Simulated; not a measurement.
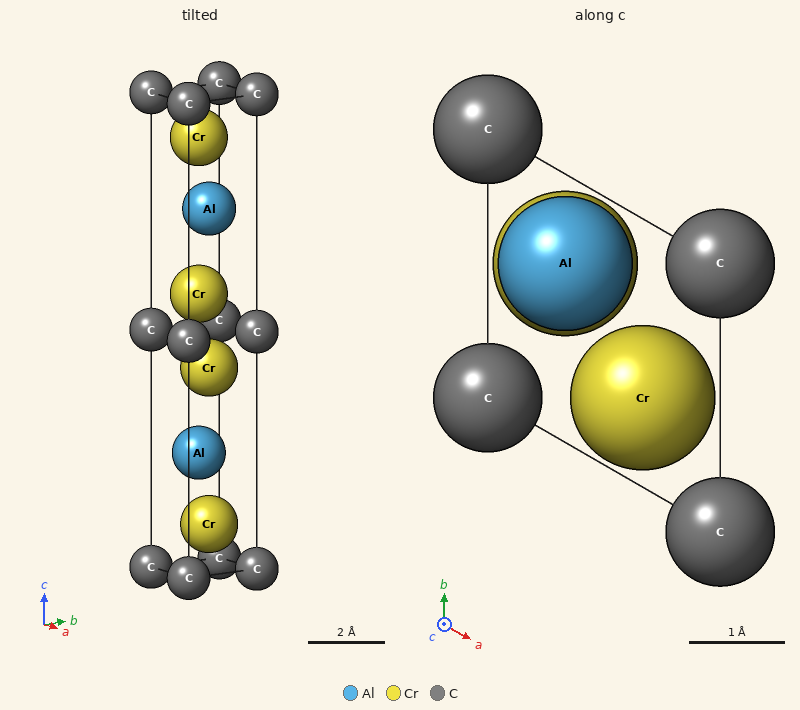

The crystal in a spheres-only representation, seen slightly off an axis and along the c axis. The conventional unit cell is drawn as a box.

Q: Read off the composition.

A: AlCr$_{2}$C. The cell holds 2 Al, 4 Cr, 2 C, counting shared atoms by their share.

Q: To which lattice type does it belong?

A: Primitive hexagonal.

Q: Name the space group.

A: P6_3/mmc (No. 194), with Al on 2d, Cr on 4f and C on 2a.

The structure comes from a structure listed in the Materials Project. Earlier steps of the study, as a rule a relaxation of our own, may have changed the cell and positions, so they can lie some per cent off the listed ones. An electronic-structure calculation with the program was run on it.

Run time: the PBE single point behind this (8 atoms in its input) took 20 s of wall time on one thread of Arm Neoverse V1, with a peak memory of 0.41 GiB. The host was shared with other jobs. The program was a development build.
